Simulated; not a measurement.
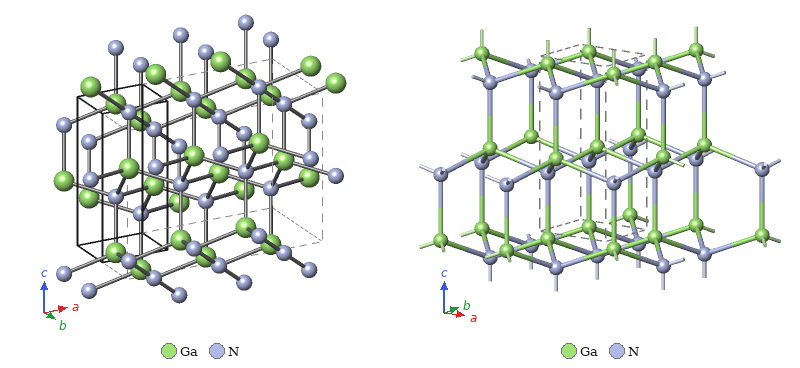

Left: the structure. Right: its underlying net. Nodes are coloured by element. Edges to nodes outside the piece are drawn as stubs.

System GaN (space group P6_3mc, No. 186); source of the atomic positions: coordinates from a relaxation with the program, DFT, LDA, plane waves, PAW.

Bonds are taken as Ga–N below 2.2 Å. Atoms with one bond or none are removed and atoms with two bonds are replaced by edges, until no such atom is left.

The result is a uninodal 4-connected, three-periodic net: Ga and N are 4-connected nodes. It is the lon net, known from lonsdaleite, wurtzite and tridymite. It is a single net, without interpenetration.

```json
{"node": "Ga and N", "links": "4", "point symbol": "6^6", "coordination sequence": "4 12 25 44 67 96"}
```

The LDA relaxation behind this (4 atoms in its input) took 7.2 s of wall time on 2 threads (processor not recorded). The program was a development build.
